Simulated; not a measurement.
## Run report: MoS2, single-point calculation (part 3 of 3)

MoS2 (R-3m, 6 atoms in the cell); DFT PBE+U, scalar-relativistic, plane waves, PAW, Ueff = 6 eV on Mo atom 1 d; Ueff = 6 eV on Mo atom 4 d, spin-polarised; cutoff 420 eV, 7×7×4 k-mesh, Gaussian smearing of 0.05 eV, collinear spins. The structure derives from an entry of the Crystallography Open Database. It belongs to a series of runs on one base structure; here: antiferromagnetic start, free.

Geometry of the input (Å; fractional positions):
```
1.5855  0.9154  6.1150
-1.5855  0.9154  6.1150
0.0000  -3.6616  12.2300
Mo 0.0000  0.0000  0.0000
S  0.7500  0.7500  0.3750
S  0.2500  0.2500  0.1250
Mo -0.0000  -0.0000  0.5000
S  0.7500  0.7500  0.8750
S  0.2500  0.2500  0.6250
```

Log, continued:
```
SCF iter  50: F=—  HF=-13524.089262 eV  |F-HF|=—  |Δ(HF+E_count)|=   4.08e-2  Δρ=1.72e-3 (↑1.72e-3 ↓1.72e-3)  dr2=4.11e-3  dr2_m=1.47e-3  M=0.000 μB ∫|m|=1.270 μB  β_m=1.00  ethr=4.20e-7  ⟨swp⟩=3.9  Hψ=6059  notcnv=0  defer=115
SCF iter  51: F=—  HF=-13524.104915 eV  |F-HF|=—  |Δ(HF+E_count)|=   1.57e-2  Δρ=4.99e-3 (↑4.99e-3 ↓4.99e-3)  dr2=4.28e-2  dr2_m=1.63e-3  M=0.000 μB ∫|m|=1.844 μB  β_m=0.75  ethr=4.20e-7  ⟨swp⟩=4.8  Hψ=7302  notcnv=0  defer=115  recentre
SCF iter  52: F=—  HF=-13524.125454 eV  |F-HF|=—  |Δ(HF+E_count)|=   2.05e-2  Δρ=1.94e-3 (↑1.94e-3 ↓1.94e-3)  dr2=5.21e-3  dr2_m=2.01e-3  M=0.000 μB ∫|m|=1.417 μB  β_m=0.87  ethr=4.20e-7  ⟨swp⟩=4.6  Hψ=6961  notcnv=0  defer=120
SCF iter  53: F=—  HF=-13524.208680 eV  |F-HF|=—  |Δ(HF+E_count)|=   8.32e-2  Δρ=2.58e-3 (↑2.58e-3 ↓2.58e-3)  dr2=6.99e-3  dr2_m=3.47e-3  M=0.000 μB ∫|m|=1.742 μB  β_m=0.66  ethr=4.20e-7  ⟨swp⟩=3.9  Hψ=5985  notcnv=0  defer=126
SCF iter  54: F=—  HF=-13524.122170 eV  |F-HF|=—  |Δ(HF+E_count)|=   8.65e-2  Δρ=1.86e-3 (↑1.86e-3 ↓1.86e-3)  dr2=2.30e-3  dr2_m=2.82e-3  M=0.000 μB ∫|m|=1.468 μB  β_m=0.64  ethr=4.20e-7  ⟨swp⟩=4.1  Hψ=6241  notcnv=0  defer=129
SCF iter  55: F=—  HF=-13524.228189 eV  |F-HF|=—  |Δ(HF+E_count)|=   1.06e-1  Δρ=2.53e-3 (↑2.53e-3 ↓2.53e-3)  dr2=3.97e-3  dr2_m=4.23e-3  M=0.000 μB ∫|m|=1.828 μB  β_m=0.98  ethr=4.20e-7  ⟨swp⟩=4.0  Hψ=6284  notcnv=0  defer=124
SCF iter  56: F=—  HF=-13524.244826 eV  |F-HF|=—  |Δ(HF+E_count)|=   1.66e-2  Δρ=2.58e-3 (↑2.58e-3 ↓2.58e-3)  dr2=7.37e-3  dr2_m=4.03e-3  M=0.000 μB ∫|m|=1.878 μB  β_m=0.51  ethr=4.20e-7  ⟨swp⟩=2.4  Hψ=3838  notcnv=0  defer=124
SCF iter  57: F=—  HF=-13524.165373 eV  |F-HF|=—  |Δ(HF+E_count)|=   7.95e-2  Δρ=2.38e-3 (↑2.38e-3 ↓2.38e-3)  dr2=1.86e-3  dr2_m=4.84e-3  M=0.000 μB ∫|m|=1.667 μB  β_m=0.66  ethr=4.20e-7  ⟨swp⟩=3.9  Hψ=5725  notcnv=0  defer=124
SCF iter  58: F=—  HF=-13524.282929 eV  |F-HF|=—  |Δ(HF+E_count)|=   1.18e-1  Δρ=2.95e-3 (↑2.95e-3 ↓2.95e-3)  dr2=8.82e-3  dr2_m=6.59e-3  M=0.000 μB ∫|m|=1.994 μB  β_m=1.00  ethr=4.20e-7  ⟨swp⟩=4.0  Hψ=6014  notcnv=0  defer=125
SCF iter  59: F=—  HF=-13524.304728 eV  |F-HF|=—  |Δ(HF+E_count)|=   2.18e-2  Δρ=2.88e-3 (↑2.88e-3 ↓2.88e-3)  dr2=2.67e-3  dr2_m=6.66e-3  M=0.000 μB ∫|m|=2.067 μB  β_m=1.00  ethr=4.20e-7  ⟨swp⟩=3.2  Hψ=5542  notcnv=0  defer=128
SCF iter  60: F=—  HF=-13524.223848 eV  |F-HF|=—  |Δ(HF+E_count)|=   8.09e-2  Δρ=2.91e-3 (↑2.91e-3 ↓2.91e-3)  dr2=2.69e-3  dr2_m=7.44e-3  M=0.000 μB ∫|m|=1.822 μB  β_m=1.00  ethr=4.20e-7  ⟨swp⟩=3.2  Hψ=5421  notcnv=0  defer=127
SCF iter  61: F=—  HF=-13524.201259 eV  |F-HF|=—  |Δ(HF+E_count)|=   2.26e-2  Δρ=2.59e-3 (↑2.59e-3 ↓2.59e-3)  dr2=5.22e-3  dr2_m=5.62e-3  M=0.000 μB ∫|m|=1.724 μB  β_m=1.00  ethr=4.20e-7  ⟨swp⟩=3.1  Hψ=4608  notcnv=0  defer=128
SCF iter  62: F=—  HF=-13524.189059 eV  |F-HF|=—  |Δ(HF+E_count)|=   1.22e-2  Δρ=2.46e-3 (↑2.46e-3 ↓2.46e-3)  dr2=7.26e-3  dr2_m=4.77e-3  M=0.000 μB ∫|m|=1.690 μB  β_m=0.24  ethr=4.20e-7  ⟨swp⟩=3.2  Hψ=4482  notcnv=0  defer=128
SCF iter  63: F=—  HF=-13524.222340 eV  |F-HF|=—  |Δ(HF+E_count)|=   3.33e-2  Δρ=2.49e-3 (↑2.49e-3 ↓2.49e-3)  dr2=2.50e-3  dr2_m=5.09e-3  M=0.000 μB ∫|m|=1.827 μB  β_m=0.76  ethr=4.20e-7  ⟨swp⟩=3.0  Hψ=4628  notcnv=0  defer=130
SCF iter  64: F=—  HF=-13524.304158 eV  |F-HF|=—  |Δ(HF+E_count)|=   8.18e-2  Δρ=2.99e-3 (↑2.99e-3 ↓2.99e-3)  dr2=9.39e-3  dr2_m=6.73e-3  M=0.000 μB ∫|m|=2.058 μB  β_m=0.47  ethr=4.20e-7  ⟨swp⟩=3.6  Hψ=5662  notcnv=0  defer=127
SCF iter  65: F=—  HF=-13524.375861 eV  |F-HF|=—  |Δ(HF+E_count)|=   7.17e-2  Δρ=2.37e-3 (↑2.37e-3 ↓2.37e-3)  dr2=4.13e-3  dr2_m=4.12e-3  M=0.000 μB ∫|m|=2.274 μB  β_m=0.98  ethr=4.20e-7  ⟨swp⟩=3.4  Hψ=5701  notcnv=0  defer=126
SCF iter  66: F=—  HF=-13524.419120 eV  |F-HF|=—  |Δ(HF+E_count)|=   4.33e-2  Δρ=1.70e-3 (↑1.70e-3 ↓1.70e-3)  dr2=1.52e-2  dr2_m=5.20e-4  M=0.000 μB ∫|m|=2.677 μB  β_m=0.97  ethr=4.20e-7  ⟨swp⟩=4.4  Hψ=6908  notcnv=0  defer=120
SCF iter  67: F=—  HF=-13524.424539 eV  |F-HF|=—  |Δ(HF+E_count)|=   5.42e-3  Δρ=8.31e-4 (↑8.31e-4 ↓8.31e-4)  dr2=1.96e-3  dr2_m=3.47e-4  M=0.000 μB ∫|m|=2.596 μB  β_m=0.42  ethr=4.20e-7  ⟨swp⟩=3.1  Hψ=4997  notcnv=0  defer=116
SCF iter  68: F=—  HF=-13524.417344 eV  |F-HF|=—  |Δ(HF+E_count)|=   7.20e-3  Δρ=1.15e-3 (↑1.15e-3 ↓1.15e-3)  dr2=2.77e-3  dr2_m=4.80e-4  M=0.000 μB ∫|m|=2.711 μB  β_m=0.63  ethr=4.20e-7  ⟨swp⟩=3.0  Hψ=5051  notcnv=0  defer=116
SCF iter  69: F=—  HF=-13524.425348 eV  |F-HF|=—  |Δ(HF+E_count)|=   8.00e-3  Δρ=5.64e-4 (↑5.64e-4 ↓5.64e-4)  dr2=4.67e-4  dr2_m=1.30e-4  M=0.000 μB ∫|m|=2.663 μB  β_m=0.79  ethr=4.20e-7  ⟨swp⟩=3.0  Hψ=4255  notcnv=0  defer=116
SCF iter  70: F=—  HF=-13524.427891 eV  |F-HF|=—  |Δ(HF+E_count)|=   2.54e-3  Δρ=1.22e-4 (↑1.22e-4 ↓1.22e-4)  dr2=2.34e-5  dr2_m=9.64e-6  M=0.000 μB ∫|m|=2.614 μB  β_m=0.90  ethr=4.20e-7  ⟨swp⟩=3.0  Hψ=4194  notcnv=0  defer=116
SCF iter  71: F=—  HF=-13524.427161 eV  |F-HF|=—  |Δ(HF+E_count)|=   7.30e-4  Δρ=3.31e-4 (↑3.31e-4 ↓3.31e-4)  dr2=1.34e-4  dr2_m=5.09e-5  M=0.000 μB ∫|m|=2.584 μB  β_m=0.95  ethr=4.51e-8  ⟨swp⟩=3.0  Hψ=4498  notcnv=0  defer=116  recentre
SCF iter  72: F=—  HF=-13524.428365 eV  |F-HF|=—  |Δ(HF+E_count)|=   1.20e-3  Δρ=8.00e-5 (↑8.00e-5 ↓8.00e-5)  dr2=3.60e-6  dr2_m=4.52e-6  M=0.000 μB ∫|m|=2.617 μB  β_m=0.97  ethr=4.51e-8  ⟨swp⟩=3.0  Hψ=4788  notcnv=0  defer=116
SCF iter  73: F=—  HF=-13524.428619 eV  |F-HF|=—  |Δ(HF+E_count)|=   2.54e-4  Δρ=7.06e-5 (↑7.06e-5 ↓7.06e-5)  dr2=2.07e-5  dr2_m=1.35e-6  M=0.000 μB ∫|m|=2.612 μB  β_m=0.99  ethr=6.92e-9  ⟨swp⟩=3.6  Hψ=5216  notcnv=0  defer=116
SCF iter  74: F=—  HF=-13524.428707 eV  |F-HF|=—  |Δ(HF+E_count)|=   8.82e-5  Δρ=3.70e-5 (↑3.70e-5 ↓3.70e-5)  dr2=2.01e-6  dr2_m=6.74e-7  M=0.000 μB ∫|m|=2.607 μB  β_m=0.99  ethr=6.92e-9  ⟨swp⟩=3.4  Hψ=5134  notcnv=0  defer=116
SCF iter  75: F=—  HF=-13524.428714 eV  |F-HF|=—  |Δ(HF+E_count)|=   7.37e-6  Δρ=1.13e-5 (↑1.13e-5 ↓1.13e-5)  dr2=6.61e-7  dr2_m=4.40e-8  M=0.000 μB ∫|m|=2.604 μB  β_m=1.00  ethr=3.86e-9  ⟨swp⟩=2.7  Hψ=3691  notcnv=0  defer=116
iter 76 did not close the SCF: its close was put off for a magnetic moment that had not settled (scf_convergence_deferred on its scf_iter line)
SCF iter  76: F=-13524.428717 eV  HF=-13524.428717 eV  |F-HF|=1.87e-8  |Δ(HF+E_count)|=   2.31e-6  Δρ=3.32e-6 (↑3.32e-6 ↓3.32e-6)  dr2=2.52e-8  dr2_m=6.32e-9  M=0.000 μB ∫|m|=2.603 μB  β_m=1.00  ethr=1.92e-10  ⟨swp⟩=14.3  Hψ=17148  notcnv=0
SCF iter  77: F=-13524.428717 eV  HF=-13524.428717 eV  |F-HF|=3.89e-9  |Δ(HF+E_count)|=   6.40e-8  Δρ=1.05e-6 (↑1.05e-6 ↓1.05e-6)  dr2=1.08e-9  dr2_m=7.44e-10  M=0.000 μB ∫|m|=2.603 μB  ethr=4.85e-11  ⟨swp⟩=6.0  Hψ=12181  notcnv=0
WARN: hamiltonian.hubbard: on 4 of 4 specified blocks the occupation matrix of this SCF's result fails the test of the specified filling. At site 0 ↑ (sites count from 0 in the list of atoms of the cell that this SCF solves) the least filled combination of the orbitals specified full has occupation 0.364, and the fullest combination of the orbitals specified empty has occupation 0.851; the filling counts as kept where the first is at least 0.75 and exceeds the second by more than 0.25. The same holds at site 0 ↓, site 3 ↑, site 3 ↓. The state of this SCF's result may not hold the specified filling, though these bounds can also misjudge a state that does. This warning does not say which state is lower in energy, or whether the specified filling is a self-consistent state at all; see hamiltonian.hubbard.sites[].starting_ns, Limitations, and scf.initial_density.shell_occupations in the input reference
SCF 1 converged in 77 iterations: F = -13524.428717 eV  dr2 = 1.08e-9
  greatest PAW one-centre occupation: 0.998 electrons in one spin orbital (limit 2), on the Mo atom at site 3 (counted from 0), in its partial waves of l = 0
```

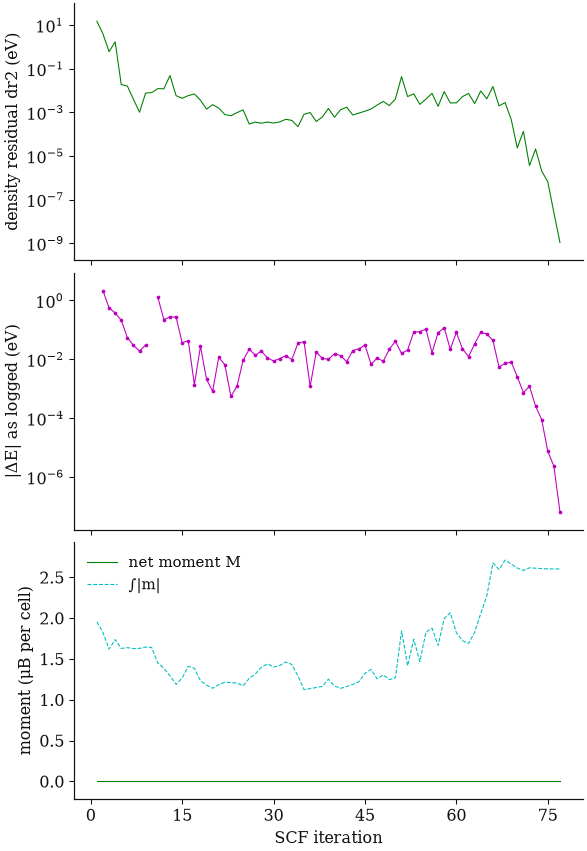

*Convergence of the self-consistent field: density residual dr2, size of the energy change and magnetic moment against the SCF iteration.*

The residual falls unevenly and jumps up by a factor of two or more 13 times on the way down. The net moment stays at 0.0 μB per cell.

```
SCF converged after 77 iterations
Magnetization: 0.0000 μB (26.0000 up, 26.0000 down)
Absolute magnetization: 2.6873 μB (∫|ρ↑−ρ↓|, with the PAW one-centre terms)
Spin contamination: 1.6696 ħ² per cell (⟨S²⟩ above its minimum at these occupations)
Per-site moments (μB) at R_I (Å): [(0.5443290326528089, 0.9838642515954285), (-0.08745897642816598, 0.9838642515954288), (0.08745897642816597, 0.9838642515954285), (-0.5443290326528089, 0.9838642515954285), (0.08745897642816594, 0.9838642515954285), (-0.08745897642816595, 0.9838642515954285)]
Free energy (F): -13524.428717 eV
Harris-Foulkes:  -13524.428717 eV  (|F-HF|=3.89e-9)
Internal energy: -13524.425560 eV  (E = F + TS)
E sigma→0 (E₀):  -13524.427138 eV
Entropy (-TS):   -0.003157 eV (-0.526 meV/atom)
Fermi energy:    10.880753 eV
--- Per-component energies (eV) ---
  E_band       = -312.036843
  E_kinetic    = 1322.559333
  E_local      = -3963.003116  (includes V_loc(G=0)·N_el)
  E_nonlocal   = 402.068269
  E_hartree    = 1526.834234
  E_xc         = -759.471180
  E_vxc        = -813.109425  (∫ρ·V_xc dr)
  E_hubbard    = -2.765400  (on-site DFT+U / exact-exchange correction)
  E_vhub       = -5.530868  (the Hubbard potential's part of the band-sum identity)
  E_paw        = -8804.767665  (= ΣΔE_a)
  E_vpaw       = -308.689244  (= ΣTr[D̂ρ^β])
  E_aug_tail   = 0.000083  (compensation charges beyond the density's cutoff)
  E_ewald      = -3245.880119
  E_smearing   = -0.003157  (= −TS)
  E_closure    = 0.000000  (closes the sum)
  Σ components = -13524.428717   (vs F -13524.428717, Δ=0.00e0)
DFT+U double counting: amf (around mean field; hamiltonian.hubbard.double_counting)
--- Specified on-site occupations, and those of the state reported ---
  electrons in the specified blocks: 4.2000 specified, 10.1203 found
  site 0 (l=d) ↑: largest change of an orbital's occupation 0.8370; electrons 2.0000 specified, 2.8849 found; spectral distance 0.6469
  site 3 (l=d) ↓: largest change of an orbital's occupation 0.8370; electrons 2.0000 specified, 2.8849 found; spectral distance 0.6469
  site 3 (l=d) ↑: largest change of an orbital's occupation 0.6380; electrons 0.1000 specified, 2.1753 found; spectral distance 0.9915
  site 0 (l=d) ↓: largest change of an orbital's occupation 0.6380; electrons 0.1000 specified, 2.1753 found; spectral distance 0.9915
--- Forces (eV/Å), atoms counted from 1 ---
  atom   1  Mo     0.00000000     0.00000000     0.00000000
  atom   2  S      0.00000000    -0.08255347     1.38372264
  atom   3  S      0.00000000     0.08255347    -1.38372264
  atom   4  Mo     0.00000000     0.00000000     0.00000000
  atom   5  S      0.00000000    -0.08255347     1.38372264
  atom   6  S      0.00000000     0.08255347    -1.38372264
  max |Σ_I F_I| component: 2.22e-16 eV/Å
--- Stress (GPa, compression-positive) ---
       15.419365       0.000000       0.000000
        0.000000      18.704002      -0.797650
        0.000000      -0.797657      15.266230
  P = ⅓ Tr σ = 16.4632 GPa (164.632 kbar)
--- Band table (eV; the first three rows and the last of 120) ---
  k-point 0 ↑: bands = ["-50.7191", "-50.2744", "-25.1288", "-24.7764", "-24.7743", "-24.6100", "-24.3884", "-24.0249", "-3.9568", "-2.3001", "-2.2649", "-1.3483", "3.6136", "4.4146", "5.7873", "5.9448", "6.3675", "7.2705", "7.3644", "8.3750", "8.3846", "8.9090", "9.4234", "9.4788", "9.6164", "10.9837", "11.0270", "11.4446", "13.0327", "13.6796", "14.5012", "14.7362", "14.9171", "15.6087"]
  k-point 1 ↑: bands = ["-50.7196", "-50.2740", "-25.0966", "-24.7734", "-24.7715", "-24.6418", "-24.3916", "-24.0321", "-3.7021", "-2.4182", "-2.2565", "-1.7211", "4.0332", "4.9901", "5.3986", "6.3936", "6.5896", "6.8520", "7.3650", "8.2286", "8.2553", "8.3019", "9.3664", "9.6727", "9.8237", "9.9254", "11.1537", "11.9119", "13.1164", "13.2498", "14.1736", "14.3980", "14.7966", "15.2292"]
  k-point 2 ↑: bands = ["-50.7200", "-50.2736", "-25.0591", "-24.7686", "-24.7677", "-24.6817", "-24.3948", "-24.0390", "-3.0697", "-2.9993", "-2.2351", "-1.9894", "4.7175", "4.8995", "6.1750", "6.2749", "6.6156", "7.0080", "7.0654", "7.4340", "7.6762", "9.1305", "9.2360", "9.2385", "9.5950", "9.6864", "11.2808", "12.1321", "12.7306", "13.2351", "14.1479", "14.3167", "14.6249", "14.6711"]
  k-point 59 ↓: bands = ["-50.7170", "-50.2703", "-25.0592", "-24.8356", "-24.7596", "-24.6582", "-24.4437", "-24.0315", "-2.6502", "-2.6038", "-2.4010", "-2.2320", "5.0477", "5.2294", "5.9329", "6.0685", "6.4424", "6.5865", "6.8188", "7.3743", "7.9616", "8.1509", "9.1006", "9.2496", "9.2527", "10.7039", "10.7833", "12.1592", "13.1714", "13.3459", "13.8813", "14.0402", "14.6139", "14.9237"]
Occupation matrices written to [file]
--- Löwdin populations: 6 sites ---
  site symbol       q [e]    m [muB]
     0     Mo     13.5663     0.7154
     1      S      6.1206    -0.1372
     2      S      6.1206     0.1372
     3     Mo     13.5663    -0.7154
     4      S      6.1206     0.1372
     5      S      6.1206    -0.1372
  spilling = 0.007406 (of n_electrons = 52.000000)
--- Occupation matrices: 2 shells (run DFT+U table (all-electron-ortho-atomic); ε = 4.52e-3) ---
  Mo0 d_4D: site group D3d (-3m); on the run's cell C2h (2/m)
  Mo0 d_4D up     Tr n = 2.8849  λ = 0.237 0.441 0.443 0.869 0.895  [x2-y2 0.72 Eg(0.96)/Ag(1.00) | 2× yz 0.37 Eg(1.00)/Ag(0.50) | z2 0.96 A1g(0.96)/Ag(1.00) | xy 0.73 Eg(1.00)/Bg(1.00)]
  Mo0 d_4D dn     Tr n = 2.1753  λ = 0.257 0.259 0.478 0.522 0.658  [2× xy 0.42 Eg(0.58)/Ag(0.50) | x2-y2 0.55 Eg(0.96)/Ag(1.00) | xz 0.85 Eg(1.00)/Bg(1.00) | yz 0.56 Eg(0.88)/Ag(1.00)]
  specified occupation → Mo0 d_4D up: matrix, ‖Δ‖_F = 1.1748, Tr Δ = -0.8849, displaced = 1.1421, d_λ = 0.6469; orbital distance = 1.3886
  specified occupation → Mo0 d_4D dn: matrix, ‖Δ‖_F = 0.9915, Tr Δ = -2.0753, displaced = 1.0376, d_λ = 0.9915; orbital distance = 0.0000
  Mo3 d_4D: site group D3d (-3m); on the run's cell C2h (2/m)
  Mo3 d_4D up     Tr n = 2.1753  λ = 0.257 0.259 0.478 0.522 0.658  [2× xy 0.42 Eg(0.58)/Ag(0.50) | x2-y2 0.55 Eg(0.96)/Ag(1.00) | xz 0.85 Eg(1.00)/Bg(1.00) | yz 0.56 Eg(0.88)/Ag(1.00)]
  Mo3 d_4D dn     Tr n = 2.8849  λ = 0.237 0.441 0.443 0.869 0.895  [x2-y2 0.72 Eg(0.96)/Ag(1.00) | 2× yz 0.37 Eg(1.00)/Ag(0.50) | z2 0.96 A1g(0.96)/Ag(1.00) | xy 0.73 Eg(1.00)/Bg(1.00)]
  specified occupation → Mo3 d_4D up: matrix, ‖Δ‖_F = 0.9915, Tr Δ = -2.0753, displaced = 1.0376, d_λ = 0.9915; orbital distance = 0.0000
  specified occupation → Mo3 d_4D dn: matrix, ‖Δ‖_F = 1.1748, Tr Δ = -0.8849, displaced = 1.1421, d_λ = 0.6469; orbital distance = 1.3886
  Tr n, λ and their labels are of the run-group-symmetrised matrices; stabiliser: 8 of 16 elements of G0×{1,Θ} (closed), max defect 9.4e-16 at τ = 9.6e-4
```

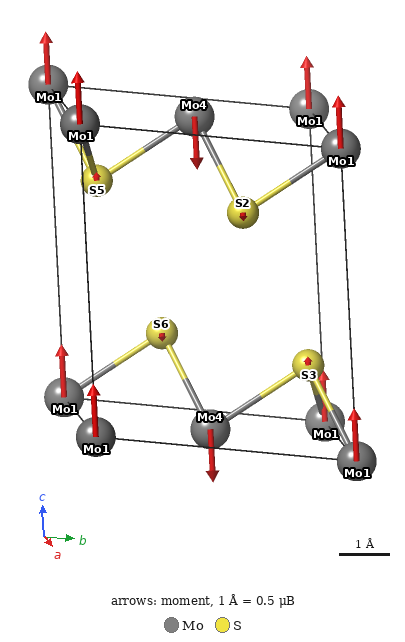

*Magnetic moments of the sites as red arrows (ball-and-stick view of the reduced cell, seen slightly off an axis; atoms are numbered from 1 in the order of the input); small moments hardly show. The run is collinear, so the axis drawn is arbitrary.*

Site moments: Mo1 (0.54 μB); Mo4 (−0.54 μB); S2 (−0.09 μB); S3 (0.09 μB); S6 (−0.09 μB); S5 (0.09 μB). They are counted near the atoms and needn't add up to the moment of the cell.

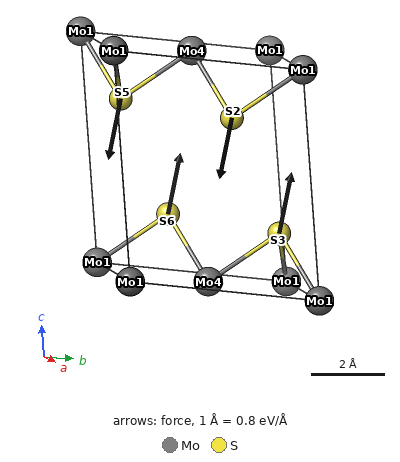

*Forces on the atoms as black arrows (ball-and-stick view of the reduced cell, seen slightly off an axis; atoms are numbered from 1 in the order of the input).*

The largest act on all 4 S atoms (1.39 eV/Å). The geometry is not a stationary point of this energy.

Summary:

| quantity | value |
| --- | --- |
| outcome | converged |
| space group (tolerance 0.01 Å) | R-3m (166) |
| electrons treated | 52 |
| free energy | −13524.4287 eV |
| Fermi energy | 10.881 eV |
| gap on the k-point mesh | none (metallic) |
| net moment of the cell | 0.00 μB |
| integrated absolute moment | 2.69 μB |
| pressure | 16.46 GPa |
| largest force (length of the vector) | 1.386 eV/Å |
| wall time | 32 s (CPU time 2.1 min) |
| peak memory | 0.72 GiB |

Notes:

The program warns: the typed occupations were not kept. The cell is under a pressure of 16.5 GPa at this level, so it is not at its volume of zero pressure.

Hardware used: 4 threads of Arm Neoverse V2. The host was shared with other jobs. The program was a development build.
